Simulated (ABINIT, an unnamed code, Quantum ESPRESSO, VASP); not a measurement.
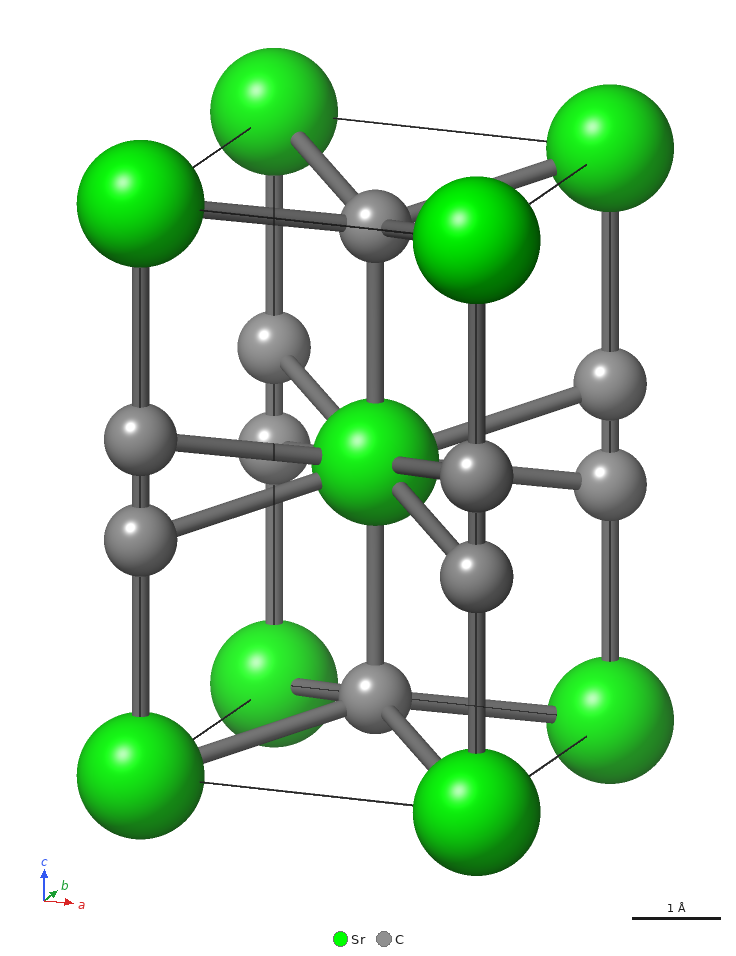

SrC₂, space group I4/mmm (No. 139), a = 4.114 Å, b = 4.114 Å, c = 6.766 Å, α = 90.00°, β = 90.00°, γ = 90.00°. This ball-and-stick model is shown slightly off an axis. Lines trace the edges of the conventional unit cell. The cell is a structure as deposited in the Crystallography Open Database.

One fixed geometry in four programs or potential sets. Alike in all runs: functional PBE; k mesh 9 × 9 × 9 on the run's cell of 3 atoms; occupations fermi-dirac, width 0.05 eV; no spin polarisation; no spin-orbit coupling.

| program | gap (eV) | pressure (GPa) |
| --- | --- | --- |
| Quantum ESPRESSO (SSSP 1.3 efficiency) | 1.97 | 7.2 |
| unnamed-code LAPW (all-electron) | 1.98 | 7.0 |
| VASP (PBE potentials, release 64 Sr_sv, C) | 1.97 | 7.4 |
| ABINIT (JTH PAW PBE v2.0) | ? | ? |

### Estimate the row of ABINIT (JTH PAW PBE v2.0).

A gap of 1.97 eV and a pressure of 7.2 GPa. The other rows span 1.97 to 1.98 eV and 7.0 to 7.4 GPa.

Gaps are the least found on the k-mesh; a mesh with odd divisions misses some points on the zone boundary, so where the band edges lie there the true gap is smaller. Plane-wave pressures hold the error of each finite cutoff.

Notes on single rows: ABINIT (JTH PAW PBE v2.0): the atomic spheres overlap.

Time and hardware:

|  | Quantum ESPRESSO | unnamed code | VASP | ABINIT |
| --- | --- | --- | --- | --- |
| wall time | – | 64 s | – | – |
| run on | 1 thread | 2 threads | 1 core | 1 thread |
| processor | Arm Neoverse V1 | Arm Neoverse V1 | Intel Xeon Platinum 8488C (Sapphire Rapids) | Arm Neoverse V1 |
| launch command | several commands | `dft run input.yaml --threads 2 --pin off --max-ram 6144MiB --backend cpu --events-out ev --progress --plain --runs-dir out` | `mpirun -np 1 vasp_std > vasp.out` | `abinit run.abi > log 2>&1` |

Each run was timed once on a host shared with other jobs, which can slow it. A run may also have computed things that aren't shown. The unnamed code was a development build. Quantum ESPRESSO was version 7.5.
